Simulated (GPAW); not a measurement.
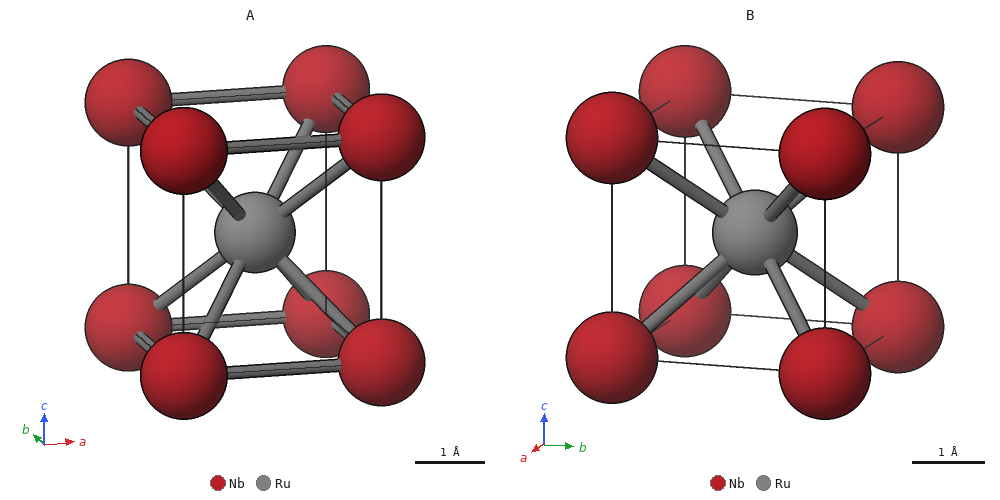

Two structures of NbRu, each relaxed (cell and atoms) at zero pressure; conventional cells in solid outline, small ones repeated, each panel with its own scale. Alike in all runs: GPAW 26.7.0; functional PBEsol; potentials PAW data sets generated in the run's folder for this functional; cutoff 600 eV; occupations fermi-dirac, width 0.05 eV; no spin polarisation; no spin-orbit coupling. The k meshes have like spacings.

Give the type and space group of each panel.

Answer. A: 2 atoms a cell on a primitive tetragonal lattice, P4/mmm; B: caesium chloride (CsCl, B2) type, Pm-3m.

Rank them by energy, lowest first.

Answer. A, then B (+40 meV/atom), static energies at zero smearing.

Collect the results in a table.

Answer.
| panel | space group | E − E(lowest) (meV/atom) | volume (Å³/atom) |
| --- | --- | --- | --- |
| A | P4/mmm | 0 | 15.4 |
| B | Pm-3m | 40 | 15.4 |

The starts are database entries or structure types tried for this composition, and the most stable form need not be among them. Approximate functionals can misorder forms that lie within a few tens of meV/atom, as they do the rutile and anatase forms of TiO₂.

Caveat: later steps reuse the first step's grids.

Of two timed runs behind this (PBEsol cell relaxation; inputs of 2 atoms), the shorter took 82 s of wall time and the longer 1.9 min, on one thread of Arm Neoverse V2 or Intel Xeon Platinum 8259CL (Skylake/Cascade Lake). The hosts were shared, so the times are rough.
